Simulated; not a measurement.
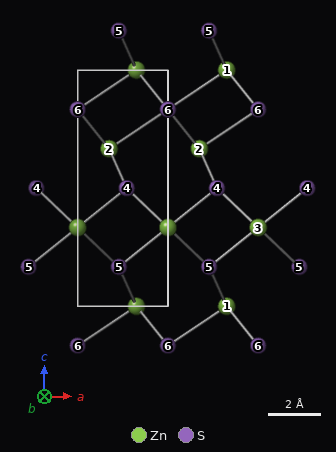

Starting structure of a crystal of ZnS (a generated structure, set up in P3_221) (coarse preliminary run). The picture is a ball-and-stick view of the cell of the calculation, repeated 2 × 1 × 1 with one cell outlined, seen along the b axis.

Case: Hg → Zn, Te → S on all its sites, cell and atoms relaxed.

All numbers below come from DFT PBE+D3(BJ), scalar-relativistic, plane waves, PAW.

Input
```yaml
crystal:
  lattice:
    - [4.0305977447, 0.0, 0.0]
    - [-2.0152988723, 3.4906000393, 0.0]
    - [0.0, 0.0, 9.1322912006]
  atoms:
    - { symbol: Zn, position: [0.6512493676, 0.6512493676, 0.0] }
    - { symbol: Zn, position: [0.3487506324, 0.0, 0.6666666667] }
    - { symbol: Zn, position: [0.0, 0.3487506324, 0.3333333333] }
    - { symbol: S, position: [0.5435685535, 0.5435685535, 0.5] }
    - { symbol: S, position: [0.4564314465, 0.0, 0.1666666667] }
    - { symbol: S, position: [0.0, 0.4564314465, 0.8333333333] }
basis:
  ecutwfc: 420
kpoints:
  mp_grid: { grid: [6, 6, 2] }
hamiltonian:
  xc: pbe
  dispersion: d3bj
scf:
  occupations: { method: gaussian, width: 0.1 }
output:
  forces: true
  stress: true
  eigenvalues: true
relax:
  adjacent_minimum: "off"
  f_tol: 0.05
  max_steps: 60
  cell: { stress_tol: 0.5 }
```

Run as
```bash
dft run input.yaml --threads 1 --pin off --max-ram 2560MiB --backend cpu --events-out ev --progress --plain --runs-dir out
```

**Where does the relaxation end?**

The energy falls by 245 meV per atom in 5 accepted moves (6 points after the start). Largest force component: 0.94 eV/Å at the start, 0.015 eV/Å at the end. Pressure: −11.21 GPa at the start and −0.03 GPa at the end. At 1 point the geometry stayed and the basis and grid were re-selected for the new cell (energy shift of 1.2 meV per atom at most each time). The largest moves relative to the cell, 0.58 Å, are those of Zn1, Zn2 and Zn3. Zn1 goes along [−1 −1 0]. Largest moves by element: Zn 0.58 Å, S 0.16 Å. The drawn cell changes as follows: a = b 4.031 → 3.756 Å (−6.8 %), c 9.132 → 8.613 Å (−5.7 %); the volume changes by −18.1 %. Among the contacts that change: Zn1–S5 2.786 → 2.360 Å, Zn1–S5 (another image) 2.452 → 2.369 Å. Among the angles between lasting bonds that change: S5–Zn1–S6 165.5° → 132.6°, S5–Zn1–S6 104.5° → 133.8°, Zn1–S5–Zn3 105.3° → 133.7°. The space group, which depends on the tolerance, stays P3_221 (No. 154).

After the run, drawn alike:

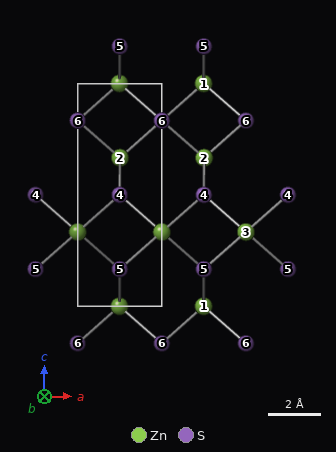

Cost: the PBE+D3(BJ) cell relaxation behind this (6 atoms in its input) took 21 s of wall time on one thread of Intel Xeon 6975P-C (Granite Rapids), with a peak memory of 0.42 GiB. The host was shared, and the program was a development build.
